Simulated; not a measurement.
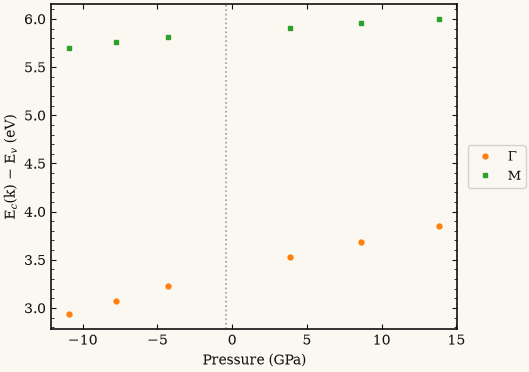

Lowest conduction level at each named k point, counted from the valence-band top at Γ. One run is left out (dotted line).

System: AlGaN$_{2}$, space group P3m1, 4 atoms in the cell. The cell is scaled at fixed shape and fractional positions. At 10.92 Å³/atom, a = 3.145 Å, c = 5.097 Å (hexagonal axes). Level of theory: r2SCAN, built-in PAW, no spin polarisation, no spin-orbit coupling, 10×10×5 k mesh, 500 eV cutoff, Fermi-Dirac smearing of 0.05 eV.

| pressure | Γ (eV) | M (eV) | volume (Å³/atom) |
| --- | --- | --- | --- |
| −10.9 GPa | 2.93 | 5.70 | 11.57 |
| −7.7 GPa | 3.08 | 5.76 | 11.35 |
| −4.3 GPa | 3.22 | 5.81 | 11.14 |
| 3.9 GPa | 3.53 | 5.91 | 10.70 |
| 8.6 GPa | 3.69 | 5.96 | 10.48 |
| 13.8 GPa | 3.85 | 6.00 | 10.26 |

Fill in the row for −0.4 GPa.

Answer. Fits through the other points give 3.37 eV at Γ and 5.86 eV at M (parabolas). The run itself gives 3.37 and 5.86 eV, within 0.01 eV of the estimates.

What are the pressure coefficients?

Answer. Straight lines through the points have slopes of +37 at Γ and +12 at M (meV per GPa). The points bend away from straight lines by up to 0.03 eV, so these are means over the range.

Which of these conduction levels is lowest, and does that change?

Answer. The lowest is the one at Γ, over the whole range, so among these points the gap stays direct.

The PAW data sets were made with another functional. LDA, GGA and most meta-GGA functionals understate gaps. The cell comes from a database of computed structures, and whether it is the stable form of this composition wasn't checked. The mesh misses K and H, where a smaller gap can lie.

Timing: 7 timed runs behind this (r2SCAN single point; inputs of 4 atoms) took 5 to 6.4 s of wall time each (median 5.7 s), on one thread of Intel Xeon at 2.3 GHz. Launch command: `dft run input.yaml --threads 1 --pin off --max-ram 3584MiB --backend cpu --events-out ev --progress --plain --runs-dir out`. The hosts were shared, and the program was a development build.
